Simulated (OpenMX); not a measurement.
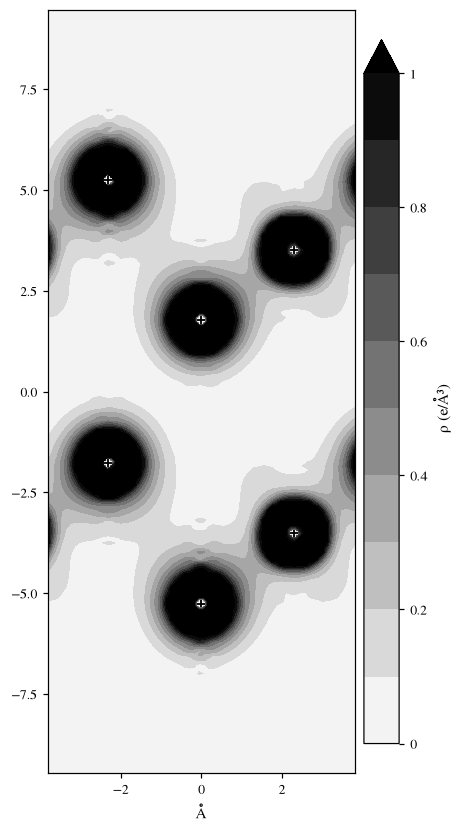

The valence electron density on a plane through atoms (crosses mark nuclei in the plane).

Level of theory: Kohn-Sham DFT of a periodic cell, PBE, OpenMX 2013 PBE set (OpenMX).

Candidates:
A. CdSe, a = 4.30 Å, b = 4.30 Å, c = 7.02 Å, α = 90.00°, β = 90.00°, γ = 120.00°. Space group P6₃mc; not relaxed (largest force 0.3 eV/Å); computed pressure about 4 GPa in this cell.
B. Mo (slab), a = 2.85 Å, b = 2.85 Å, c = 25.07 Å, α = 90.00°, β = 90.00°, γ = 90.00°. Not relaxed (largest force component 0.3 eV/Å).
C. HfTe₂ (slab), a = 3.99 Å, b = 3.99 Å, c = 25.51 Å, α = 90.00°, β = 90.00°, γ = 120.00°. Not relaxed (largest force component 0.3 eV/Å).

Question: Which candidate gave the map?

Answer: Candidate C: HfTe₂ on the (110) plane of the calculation cell, a cut from vacuum to vacuum, which holds Te and Hf. Hf–Te (2.89 Å): ρ is about 0.34 e/Å³ halfway.

Wall-clock times: PBE band structure (4 atoms), 2.2 min; PBE single point (2 runs, 6 atoms), 4.8 to 5.4 min each. They ran on one thread of Arm Neoverse V1 or Arm Neoverse V2. Each time covers all that its run computed. The hosts were shared with other jobs, which can slow a run.
